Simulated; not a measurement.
# GaAs: how well frozen cores do, part 1 of 2

Aim: solve GaAs at one geometry with LAPW, all electrons, PAW on the default files and all-electron PAW on datasets made for the crystal, and see where they agree.

Program: an electronic-structure code. Level of theory: DFT PBE, scalar-relativistic. These are calculated values, not measurements.

**What was measured.**

From “Evidence of valence band perturbations in GaAsN/GaAs(001): A combined variable-angle spectroscopic ellipsometry and modulated photoreflectance investigation”, 2008, arxiv:0805.2212, for a bulk crystal of GaAs at 300 K: band gap 1.412 ± 0.01 eV (direct); band gap 1.418 ± 0.005 eV (direct).

The results are compared with them further down.

### Step 1. Starting point

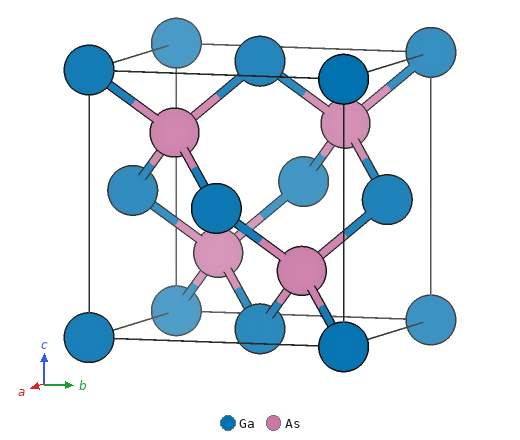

Start, viewed slightly off an axis; gallium blue, arsenic pink. Atoms on the faces are drawn again on the opposite ones. The cell drawn here is the conventional one.

Structure file:

```cif
data_structure
_symmetry_space_group_name_H-M 'P 1'
_symmetry_Int_Tables_number 1
_cell_length_a 3.9978
_cell_length_b 3.9978
_cell_length_c 3.9978
_cell_angle_alpha 60.000
_cell_angle_beta 60.000
_cell_angle_gamma 60.000
_cell_volume 45.18
loop_
_atom_site_label
_atom_site_type_symbol
_atom_site_fract_x
_atom_site_fract_y
_atom_site_fract_z
_atom_site_occupancy
Ga1 Ga 0.00000 0.00000 0.00000 1
As1 As 0.75000 0.75000 0.75000 1
```

The cell is a deposited one (Crystallography Open Database entry 9008845); the temperature and pressure of the measurement aren't taken into account, and nothing was relaxed.

Atoms are numbered in the order of the input: Ga1, As2.

### Step 2. LAPW, all electrons

Input file input.yaml:

```yaml
crystal:
  lattice:
    - [0.0, 2.82685, 2.82685]
    - [2.82685, 0.0, 2.82685]
    - [2.82685, 2.82685, 0.0]
  atoms:
    - { symbol: Ga, position: [0.0, 0.0, 0.0] }
    - { symbol: As, position: [0.75, 0.75, 0.75] }
kpoints:
  mp_grid: { grid: [11, 11, 11] }
  band_path:
    path:
      - [0.0, 0.0, 0.0]
      - [-0.5, -0.5, 0.0]
      - [-0.375, -0.375, 0.25]
      - [-0.375, 0.0, 0.375]
      - [0.0, 0.0, 0.0]
      - [0.0, 0.0, 0.5]
      - [-0.5, -0.25, 0.25]
      - [-0.5, -0.5, 0.0]
    npoints: 14
scf:
  occupations: { method: fermi_dirac, width: 0.05 }
hamiltonian:
  xc: pbe
  pseudopotentials: { kind: all_electron, lapw: { basis_error: 0.0005 } }
output:
  forces: true
  stress: true
  eigenvalues: true
  fatbands: true
  populations: true
  dos: { projected: true, de: 0.2, e_range: [-14, 8] }
```

Run with:

```console
$ dft run input.yaml --threads 1 --pin off --max-ram 2048MiB --backend cpu --events-out ev --progress --plain --runs-dir out
```

The log of the run:

```text
Ga: projections on atomic orbitals take those of the free atom 1s2 2s2 2p6 3s2 3p6 3d10 4s2 4p1, of charge +0.00 (hamiltonian.pseudopotentials.projection_atoms)
As: projections on atomic orbitals take those of the free atom 1s2 2s2 2p6 3s2 3p6 3d10 4s2 4p3, of charge +0.00 (hamiltonian.pseudopotentials.projection_atoms)
LAPW: plane waves up to 9.465 Å⁻¹, error target 5.0e-4 eV per atom; small_component_spin mean_spin; Ga in spheres of 1.233 Å, 21 of its electrons in bands, Dirac shells []; As in spheres of 1.215 Å, 23 of its electrons in bands, Dirac shells []
Engine: dft
Pseudopotentials: kind: all_electron
Pseudopotential: Ga, LAPW, valence charge 21, Koelling and Harmon's equation, gaussian nucleus
Pseudopotential: As, LAPW, valence charge 23, Koelling and Harmon's equation, gaussian nucleus
Functional definition: PBE
  parameter kappa = 0.804
  parameter beta = 0.06672455060314922
  exchange = pbe_x(kappa = kappa, mu = beta*pi^2/3)
  correlation = pbe_c(beta = beta)
Crystal: 2 atoms, lattice volume = 45.179 Å³
Basis set: ecut = 341.3300775512336 eV, 645 PW (Γ), exchange–correlation at level 2
Bands: 27, of which v1, the nominal top of the filled ones, is band 22 counted from 1 (21 counted from 0)
Symmetry: 24 space group operations
Space group: F-43m (ITA 216), of the structure as read, at distance tolerance 3.6e-5 Å
k-points: 56 of 1331 (time reversal used)
Non-local potential: Ga, projectors of the file, none
Non-local potential: As, projectors of the file, none
Initial density: superposition of atomic densities (chi_scale 0.1, normalization cell, long waves kept (reshape's long-wave potential 0.00 eV rms))
Initial wavefunctions: plane waves of lowest kinetic energy (no species holds an atomic orbital)
Functional: x = pbe(κ = 0.804, μ = 0.2195149727645171), c = pbe(β = 0.06672455060314922)
iter 1 solved again at ethr=1.30e-3 eV; its pass at ethr=1.00e-1 eV (dr2=5.74e-1 eV) is discarded
SCF iter   1: F=—  HF=-114424.612402 eV  |F-HF|=—  |Δ(HF+E_count)|=         —  Δρ=3.05e-2  dr2=5.75e-1  ethr=1.30e-3  ⟨swp⟩=2.0  Hψ=9309  notcnv=0
preconditioner: auto → none  [insulator: Δε(μ)=0.701 eV  Ē_g=15.931 eV  σ=0.050 eV  W_gap=1.00  n_scr=14 (ndim 8)  ℏωp=23.4 eV  f_vac=0.116  D(μ)=0.00/eV (n_scr^D=0)  ε∞_Penn≈3.2]
SCF iter   2: F=—  HF=-114424.472017 eV  |F-HF|=—  |Δ(HF+E_count)|=   1.40e-1  Δρ=1.21e-2  dr2=6.35e-2  ethr=1.30e-3  ⟨swp⟩=2.3  Hψ=4508  notcnv=0
SCF iter   3: F=—  HF=-114424.459097 eV  |F-HF|=—  |Δ(HF+E_count)|=   1.29e-2  Δρ=5.46e-3  dr2=1.27e-2  ethr=1.44e-4  ⟨swp⟩=2.0  Hψ=4479  notcnv=0
iter 4 solved again at ethr=1.03e-6 eV; its pass at ethr=2.88e-5 eV (dr2=4.55e-4 eV) is discarded
SCF iter   4: F=—  HF=-114424.455483 eV  |F-HF|=—  |Δ(HF+E_count)|=         —  Δρ=1.07e-3  dr2=4.53e-4  ethr=1.03e-6  ⟨swp⟩=2.0  Hψ=7357  notcnv=0
the basis was enlarged: its passes take 264.1 KiB over the memory plan, 1 of 1 planned eigensolver slots
SCF iter   5: F=—  HF=-114424.455413 eV  |F-HF|=—  |Δ(HF+E_count)|=   7.01e-5  Δρ=2.14e-4  dr2=1.22e-5  ethr=1.03e-6  ⟨swp⟩=2.8  Hψ=4256  notcnv=0
SCF iter   6: F=—  HF=-114424.455431 eV  |F-HF|=—  |Δ(HF+E_count)|=   1.78e-5  Δρ=8.24e-5  dr2=2.30e-6  ethr=2.78e-8  ⟨swp⟩=3.0  Hψ=4403  notcnv=0
SCF iter   7: F=-114424.455436 eV  HF=-114424.455436 eV  |F-HF|=1.68e-7  |Δ(HF+E_count)|=   5.21e-6  Δρ=1.36e-5  dr2=7.12e-8  ethr=5.24e-9  ⟨swp⟩=3.0  Hψ=4426  notcnv=0
SCF 1 converged in 7 iterations: F = -114424.455436 eV  dr2 = 7.12e-8
NSCF: frozen V_eff on 99 k-points
SCF converged after 7 iterations
Free energy (F): -114424.455436 eV
Harris-Foulkes:  -114424.455436 eV  (|F-HF|=1.68e-7)
Internal energy: -114424.455424 eV  (E = F + TS)
E sigma→0 (E₀):  -114424.455430 eV
Entropy (-TS):   -0.000012 eV (-0.006 meV/atom)
Fermi energy:    9.651936 eV
--- Per-component energies (eV) ---
  E_band       = -2120.960546
  E_kinetic    = 116839.790519
  E_xc         = -4342.498470
  E_electrostatic = -226921.747472  (all electrons and nuclei)
  E_smearing   = -0.000012  (= −TS)
  E_closure    = 0.000000  (closes the sum)
  E_atoms      = -114416.203472  (free atoms, spherical and without spin; not in F)
  Σ components = -114424.455436   (vs F -114424.455436, Δ=0.00e0)
  Basis errors (estimates in eV, not in F): energy 2.2e-4 per atom: plane waves 2.0e-4 (1.2e-4 summed), levels above the bands 2.0e-75, relativity 2.5e-8, radial functions 1.6e-5, core shells 3.3e-11; eigenvalues (radial functions only) 3.7e-7; not estimated: angular momenta, meshes, grids; target (lapw.basis_error) 5.0e-4; muffin-tin radii Ga 1.233 Å, As 1.215 Å
--- Forces (eV/Å), atoms counted from 1 ---
  atom   1  Ga     0.00000000    -0.00000000    -0.00000000
  atom   2  As    -0.00000000     0.00000000    -0.00000000
  max |Σ_I F_I| component: 2.43e-17 eV/Å
--- Stress (GPa, compression-positive) ---
        3.292295       0.000000       0.000000
        0.000000       3.292295       0.000000
        0.000000       0.000000       3.292295
  P = ⅓ Tr σ = 3.2923 GPa (32.923 kbar)
--- Band table (eV; the first three rows and the last of 56) ---
  k-point 0: bands = ["-175.3752", "-134.2549", "-118.7472", "-118.7472", "-118.7472", "-84.9864", "-84.9864", "-84.9864", "-25.7957", "-25.7957", "-25.7957", "-25.7862", "-25.7862", "-5.4232", "-5.4232", "-5.4232", "-5.3448", "-5.3448", "-3.3747", "9.3514", "9.3514", "9.3514", "9.8727", "13.0937", "13.0937", "13.0937", "16.9502"]
  k-point 1: bands = ["-175.3752", "-134.2549", "-118.7472", "-118.7472", "-118.7472", "-84.9864", "-84.9864", "-84.9864", "-25.7957", "-25.7956", "-25.7956", "-25.7862", "-25.7862", "-5.4308", "-5.4213", "-5.4213", "-5.3449", "-5.3449", "-3.2773", "8.0056", "9.2184", "9.2184", "10.7718", "13.2888", "13.2917", "13.2917", "17.4966"]
  k-point 2: bands = ["-175.3752", "-134.2549", "-118.7472", "-118.7472", "-118.7472", "-84.9864", "-84.9864", "-84.9864", "-25.7956", "-25.7954", "-25.7954", "-25.7861", "-25.7861", "-5.4500", "-5.4163", "-5.4163", "-5.3450", "-5.3450", "-2.9953", "6.3759", "8.9171", "8.9171", "10.9744", "13.7103", "13.7103", "14.2492", "18.3715"]
  k-point 55: bands = ["-175.3752", "-134.2549", "-118.7472", "-118.7472", "-118.7472", "-84.9864", "-84.9864", "-84.9864", "-25.7955", "-25.7950", "-25.7939", "-25.7863", "-25.7856", "-5.5232", "-5.3917", "-5.3795", "-5.3553", "-5.3410", "-0.8547", "2.7544", "5.6531", "6.3122", "13.2157", "14.3758", "15.0691", "15.7406", "19.8294"]
--- Löwdin populations: 2 sites ---
  site symbol       q [e]
     0     Ga     30.9546
     1     As     33.0059
  spilling = 0.000617 (of n_electrons = 64.000000)
```

Run time: 60 s. Hardware: 1 thread of Arm Neoverse V1, shared host; peak memory 0.4 GiB.

This run gives: pressure 3.29 GPa; gap 0.52 eV, direct at Γ.

At the corners of the path (eV, zero at the valence-band top):

| point | band 19 | band 20 | band 21 | band 22 | band 23 | band 24 | band 25 |
| --- | --- | --- | --- | --- | --- | --- | --- |
| Γ | -12.73 | 0.00 | 0.00 | 0.00 | 0.52 | 3.74 | 3.74 |
| X | -10.23 | -6.81 | -2.67 | -2.67 | 1.47 | 1.67 | 10.18 |
| U | -10.26 | -6.62 | -3.85 | -2.25 | 1.97 | 4.64 | 7.96 |
| K | -10.26 | -6.62 | -3.85 | -2.25 | 1.97 | 4.64 | 7.96 |
| Γ | -12.73 | 0.00 | 0.00 | 0.00 | 0.52 | 3.74 | 3.74 |
| L | -10.96 | -6.63 | -1.14 | -1.14 | 1.01 | 4.65 | 4.65 |
| W | -10.17 | -6.62 | -3.53 | -3.34 | 4.63 | 4.72 | 5.42 |
| X | -10.23 | -6.81 | -2.67 | -2.67 | 1.47 | 1.67 | 10.18 |

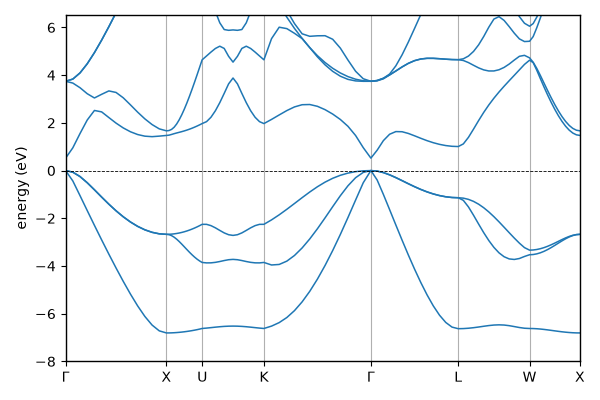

The leg U–K joins two equivalent points. Bands along the path, counted from its valence-band top.

States per cell in windows of 1 eV (zero at the valence-band top; grid of 0.20 eV, so sharp peaks spill over the borders):

```
from  to  total  As 4p  Ga 4p  Ga 4s  As 4s
 -10  -9   0.00   0.00   0.00   0.00   0.00
  -9  -8   0.00   0.00   0.00   0.00   0.00
  -8  -7   0.00   0.00   0.00   0.00   0.00
  -7  -6   1.11   0.50   0.08   0.48   0.05
  -6  -5   0.48   0.21   0.04   0.16   0.05
  -5  -4   0.22   0.10   0.02   0.06   0.03
  -4  -3   1.00   0.58   0.33   0.05   0.03
  -3  -2   1.49   0.92   0.49   0.05   0.02
  -2  -1   1.33   0.90   0.38   0.02   0.01
  -1   0   0.37   0.28   0.08   0.00   0.00
   0   1   0.00   0.00   0.00   0.00   0.00
   1   2   0.33   0.07   0.10   0.09   0.06
   2   3   1.51   0.41   0.45   0.36   0.17
   3   4   0.86   0.22   0.33   0.13   0.08
   4   5   1.45   0.34   0.75   0.09   0.06
```

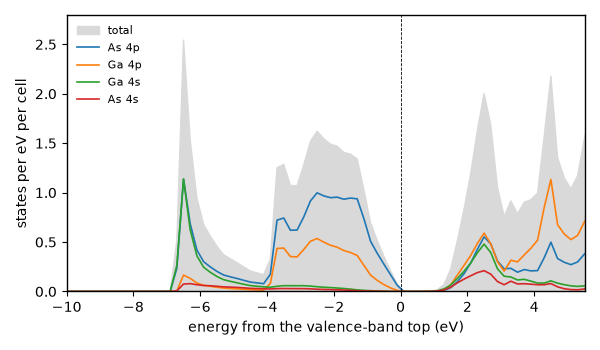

Density of states, total and projected.

(Continued in part 2 of 2.)
